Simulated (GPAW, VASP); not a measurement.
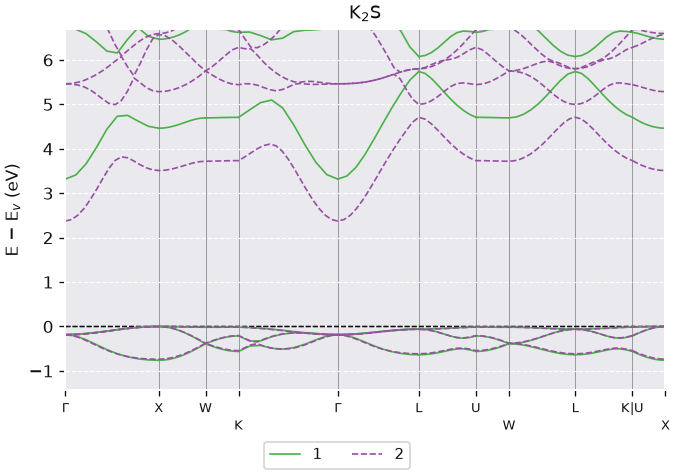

Band structures of antifluorite-type K2S, space group Fm-3m, 3 atoms in the primitive cell (cubic a = 7.414 Å), by two methods on the same cell. Each is counted from its own valence-band top.

Q: Which curve is which? The methods: PBE (GPAW), HSE06 (VASP).

A: 1 is HSE06 (VASP); 2 is PBE (GPAW). HSE06 (VASP) gives a gap of 3.32 eV along the path and PBE (GPAW) gives a gap of 2.37 eV along the path.

Settings. HSE06 (VASP): VASP PAW PBE potentials, release 64 (K_sv, S), no spin polarisation, no spin-orbit coupling, 4×4×4 k mesh, 520 eV cutoff, Gaussian smearing of 0.02 eV (VASP 6.6.1). PBE (GPAW): GPAW PAW data sets (gpaw-data 1.2.1), no spin polarisation, no spin-orbit coupling, 6×6×6 k mesh, 600 eV cutoff, Fermi-Dirac smearing of 0.05 eV (GPAW 26.7.0).

The two runs differ in program as well. The cell is a database's computed one. LDA, GGA and most meta-GGA functionals understate gaps. HSE06 (VASP): the PAW data sets were made with another functional. HSE06 (VASP): the k mesh is thin for exact exchange.

Wall times: PBE band structure in GPAW, 1.8 min on one thread of Intel Xeon 6975P-C (Granite Rapids). Each time covers all that its run computed. The hosts were shared with other jobs.
